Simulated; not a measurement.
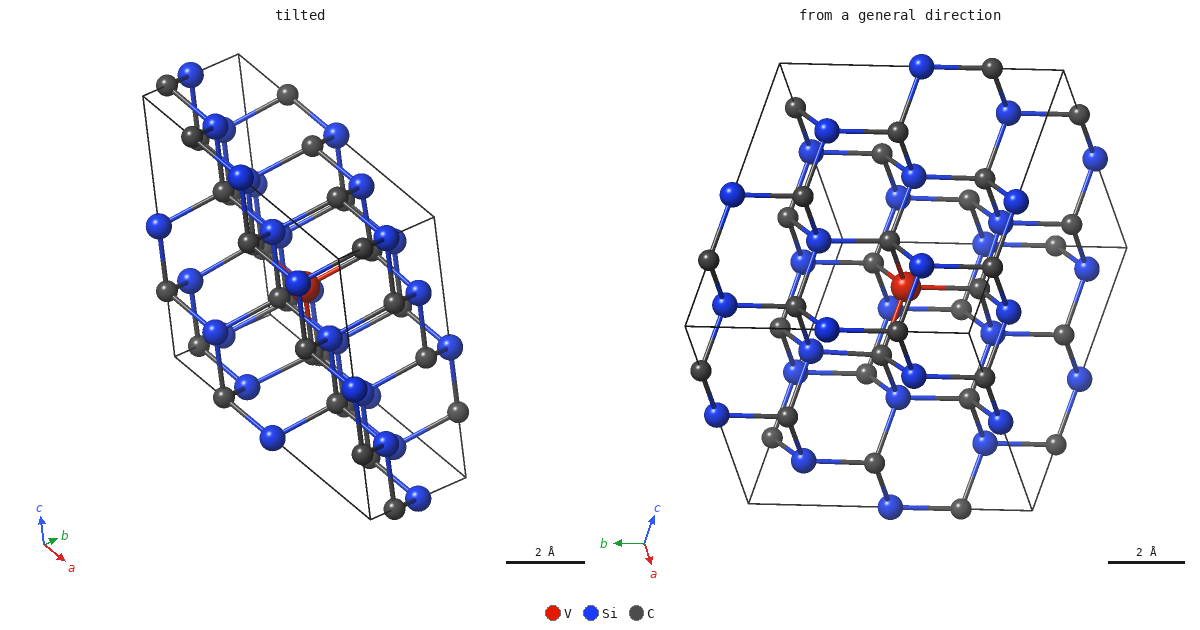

A ball-and-stick picture of a crystal structure, seen slightly off an axis and from a general direction. One supercell is framed, with atoms on its boundary repeated. The host is SiC, in a cell of 32 sites, and the cell is neutral.

Question: Name the defect and give its surroundings.

Answer: Vanadium on a silicon site (a substitutional impurity). It is bonded to four C in a tetrahedral arrangement at about 2.0 Å.

The numbers come from an electronic-structure code, DFT PBE, scalar-relativistic, plane waves, PAW, using a kinetic-energy cutoff of 420 eV, a 2×2×2 k-point grid, Gaussian smearing of 0.02 eV, collinear spins.

Question: Does the defective cell carry a moment?

Answer: Yes, a net moment of 1.0 μB per cell in this solution.

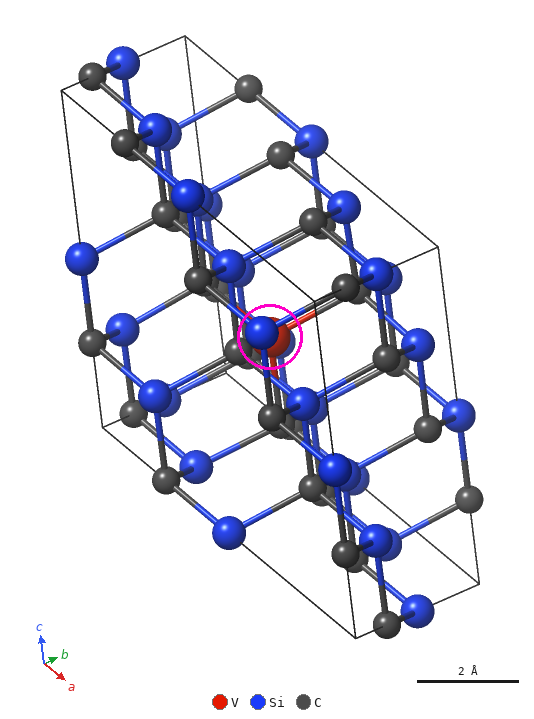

The same cell with a ring at the defect's site.

The atoms were relaxed in the host's cell with DFT PBE, scalar-relativistic, plane waves, PAW.

Cost: the PBE relaxation behind this (32 atoms in its input) took 15 s (wall time) on 8 threads of Arm Neoverse V2, with a peak memory of 1 GiB. The machine was shared with other jobs. The program was a development build.
